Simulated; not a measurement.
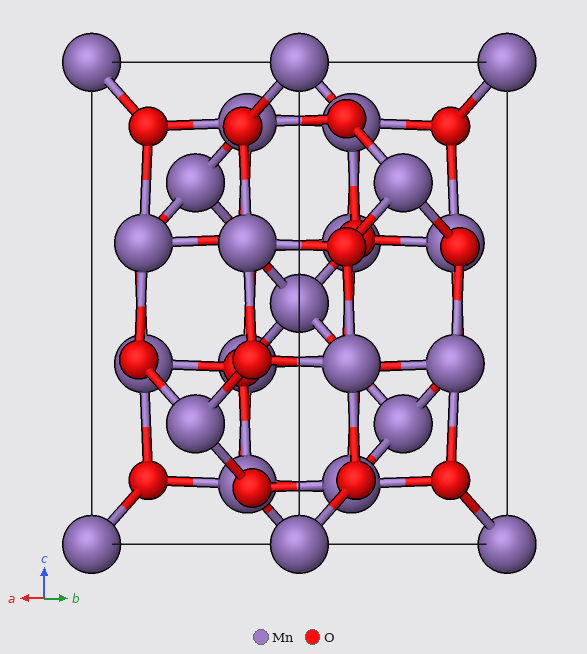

We look at a ball-and-stick model of the crystal along [110]. One conventional unit cell is framed, with atoms on its boundary repeated.

The cell measures a = 5.763 Å, b = 5.763 Å, c = 9.456 Å, α = 90.00°, β = 90.00°, γ = 90.00°.

The bonds drawn are Mn–O up to 2.45 Å (cut-off distances).

The composition is Mn$_{3}$O$_{4}$.

Q: What kind of lattice is this?

A: Body-centred tetragonal.

Q: What is the coordination of O?

A: Each O has four Mn at about 1.9 to 2.3 Å.

Q: How far does the bonding extend?

A: The bonds build a three-dimensional framework.

Origin of the cell: a structure as deposited in the Crystallography Open Database. It was run through an electronic-structure code as a DFT input.

At this level of theory the cell isn't at rest (compressed, at 4 GPa), so its distances can differ from those at equilibrium, the more so the softer the solid.

The run behind this (14 atoms in its input) took 24 s on 2 threads of Arm Neoverse V2, with a peak memory of 0.68 GiB. The host was shared with other jobs. The program was a development build.
